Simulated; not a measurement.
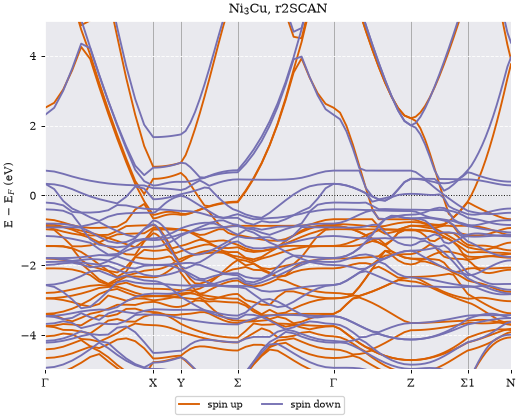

Describe the figure.

Band structure of Ni$_{3}$Cu, space group I4/mmm, 4 atoms in the primitive cell (a = 3.512 Å, c = 6.938 Å (tetragonal axes)). Computed with an electronic-structure code: r2SCAN, all-electron LAPW, collinear spin, ferromagnetic start, no spin-orbit coupling, 11×11×11 k mesh, Fermi-Dirac smearing of 0.05 eV. Energies are counted from the Fermi level. The path runs straight from each named point to the next.

A metal: bands cross the Fermi level along this path. At N the nearest levels lie 0.38 eV below and 0.29 eV above the Fermi level.

The run ends ferromagnetic, with 1.92 μB a cell. The magnetic state is the one that this start led to; another may lie lower. The cell comes from a database of computed structures, and whether it is the stable form of this composition wasn't checked. Bands are joined in order of energy, so crossings between the computed points show as kinks or gaps. In reduced coordinates of the cell that was run, X is (0.5, −0.5, 0), Y is (0.5, −0.5, 0.128), Σ is (0.314, −0.314, 0.314), Z is (0.5, 0.5, −0.5), Σ1 is (0.686, 0.314, −0.314) and N is (0.5, 0, 0).

The r2SCAN band structure behind this (4 atoms in its input) took 2 min of wall time on 4 threads of Arm Neoverse V2, with a peak memory of 1.7 GiB. Command: `dft run input.yaml --threads 4 --pin off --max-ram 12288MiB --backend cpu --events-out ev --progress --plain --runs-dir out`. The host was shared with other jobs. The program was a development build.
